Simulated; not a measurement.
The input:

```yaml
crystal:
  lattice:
    - [3.2939890256, 1.9017854506, 2.0235195782]
    - [-3.2939890256, 1.9017854506, 2.0235195782]
    - [0.0, -3.8035709013, 2.0235195782]
  atoms:
    - { symbol: S, position: [0.541004, 0.541004, 0.541004] }
    - { symbol: O, position: [0.991493, 0.991493, 0.991493] }
    - { symbol: C, position: [0.797703, 0.797703, 0.797703] }
hamiltonian:
  xc: r2scan
  pseudopotentials: { kind: paw }
kpoints:
  mp_grid: { grid: [7, 7, 7] }
  band_path:
    path:
      - [0.0, 0.0, 0.0]
      - [0.4276765184, -0.5723234816, 0.4276765184]
      - [0.5, -0.5, 0.5]
      - [0.3553530368, 0.3553530368, 0.3553530368]
      - [0.0, 0.0, 0.0]
      - [0.5, -0.5, 0.0]
      - [0.5723234816, -0.4276765184, -0.4276765184]
      - [0.6446469632, -0.3553530368, -0.3553530368]
      - [0.5, 0.0, 0.0]
      - [0.5, -0.5, 0.5]
    npoints: 14
scf:
  occupations: { method: fermi_dirac, width: 0.05 }
  n_extra_bands: 7
output:
  forces: true
  stress: true
  eigenvalues: true
  fatbands: false
```

System: CSO, space group R3m (No. 160), 3 atoms in the primitive cell.

r2SCAN, built-in PAW, no spin polarisation, no spin-orbit coupling, 7×7×7 k mesh, 500 eV cutoff, Fermi-Dirac smearing of 0.05 eV.

What will the band structure and density of states look like? The path is Γ–P–Z–Q–Γ–F–P1–Q1–L–Z.

The bands leave a gap. The gap along this path is 5.35 eV and indirect, from the valence-band top at L to the conduction-band bottom between Γ and P; the smallest direct gap is 5.50 eV, between Γ and P. At Γ the lowest conduction band lies only 0.04 eV higher. The top valence level at L is a single band, not degenerate (spin aside). The top valence band spans 0.5 eV and the lowest conduction band 0.8 eV. The direct gaps are 6.65 eV at Z, 5.56 eV at F and 5.53 eV at Γ.

The PAW data sets were made with another functional. LDA, GGA and most meta-GGA functionals understate gaps. The cell comes from a database of computed structures, and whether it is the stable form of this composition wasn't checked. In reduced coordinates of the cell that was run, P is (0.428, −0.572, 0.428), Z is (0.5, −0.5, 0.5), Q is (0.355, 0.355, 0.355), F is (0.5, −0.5, 0), P1 is (0.572, −0.428, −0.428), Q1 is (0.645, −0.355, −0.355) and L is (0.5, 0, 0).

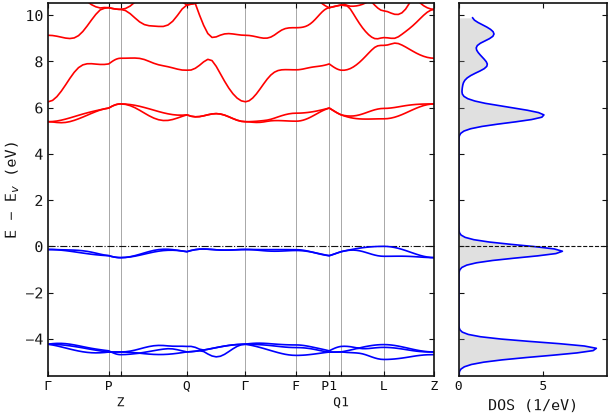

Band structure and density of states. Energies are counted from the top of the valence band. The path runs straight from each named point to the next. The DOS curve is built from the levels of the k mesh with Gaussians 0.55 eV wide, which also blur the band edges; ripples of that width can come from the mesh.

Time and hardware: the r2SCAN band structure behind this (3 atoms in its input) took 12 s on 2 threads of Arm Neoverse V2, with a peak memory of 0.49 GiB. The command was `dft run input.yaml --threads 2 --pin off --max-ram 5632MiB --backend cpu --events-out ev --progress --plain --runs-dir out`. The host was shared, and the program was a development build.
